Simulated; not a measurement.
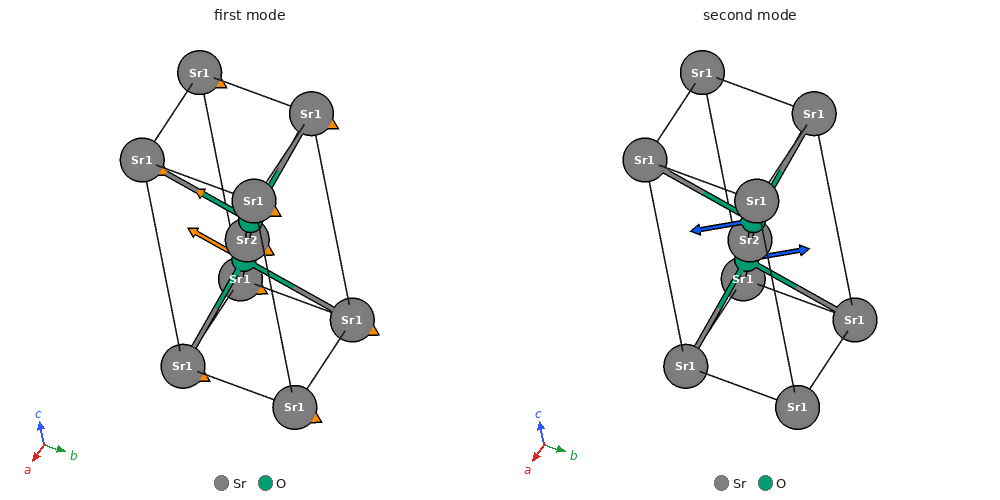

The system is SrO (Fm-3m, No. 225; 4 atoms in the cell); the picture shows the reference structure; its two panels give the patterns of the first and the second mode as arrows. The energy is mapped over two normal modes frozen in (zone-centre modes of the 4-atom cell of this scan, which folds in the wave vector (0, 0, 1/2) of the primitive cell). First axis: amplitude of mode 6 (190 cm⁻¹), largest displacement. Second axis: amplitude of mode 10 (257 cm⁻¹), largest displacement. Nothing is relaxed (the cell and all other modes fixed). Grid: 5 × 5 points; 9 points were computed and 16 follow by symmetry. Points are written as (first, second). Energies: eV per cell, counted from the lowest grid point. All numbers below come from DFT PBE, scalar-relativistic, plane waves, PAW. Settings: cutoff 520 eV, k-mesh 9×9×8 in the order of the run's cell vectors, gaussian smearing 0.05 eV, no spin polarisation.

Its coordinates:

```
CELL_PARAMETERS angstrom
0.00000 -2.59751 -2.59751
-2.59751 0.00000 -2.59751
2.59751 2.59751 -5.19502
ATOMIC_POSITIONS crystal
Sr 0.00000 0.00000 0.00000
Sr 0.50000 0.50000 0.50000
O 0.75000 0.75000 0.75000
O 0.25000 0.25000 0.25000
```

Range: amplitude of mode 6 (190 cm⁻¹), largest displacement from −0.155 to 0.155 Å; amplitude of mode 10 (257 cm⁻¹), largest displacement from −0.278 to 0.278 Å.

Predict the map.

Answer. The lowest grid point is at (0.000 Å, 0.000 Å). It is the only kind of minimum in the scanned range. The highest grid point, (−0.155 Å, −0.278 Å), lies 0.430 eV above the lowest. The gap on the k-mesh is 3.4 eV at the lowest point and runs from 3.3 to 3.5 eV over the map.

| second ↓, first → | −0.155 | −0.077 | 0.000 | 0.077 | 0.155 |
| --- | --- | --- | --- | --- | --- |
| 0.278 | 0.430 | 0.337 | 0.309 | 0.337 | 0.430 |
| 0.139 | 0.157 | 0.094 | 0.076 | 0.094 | 0.157 |
| 0.000 | 0.069 | 0.016 | 0.000 | 0.016 | 0.069 |
| −0.139 | 0.157 | 0.094 | 0.076 | 0.094 | 0.157 |
| −0.278 | 0.430 | 0.337 | 0.309 | 0.337 | 0.430 |

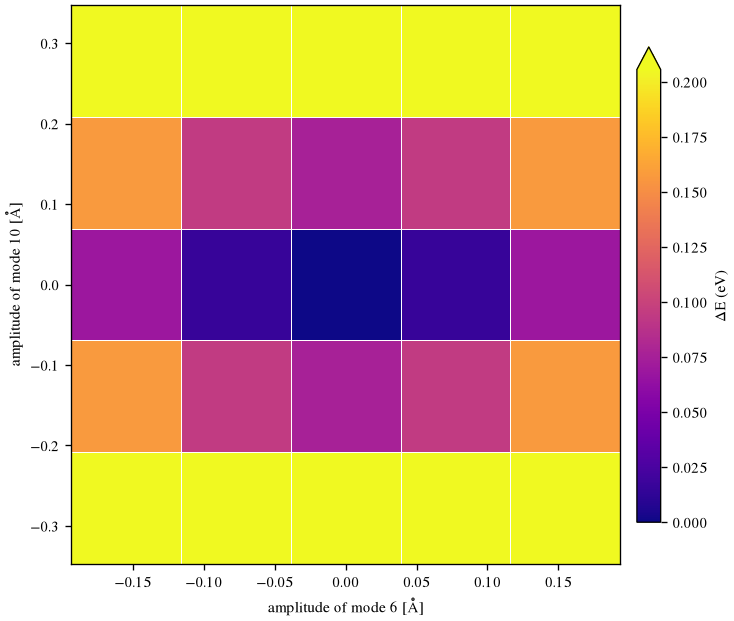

Drawn: one coloured cell a grid point, one colour for all values above the top of the scale.

Each point was launched as `dft run input.yaml --threads 1 --pin off --max-ram 2048MiB --backend cpu --events-out ev --progress --plain --runs-dir out`. The whole map (9 points run) took 6.8 min on 1 thread of Arm Neoverse V1, with other jobs on the host.
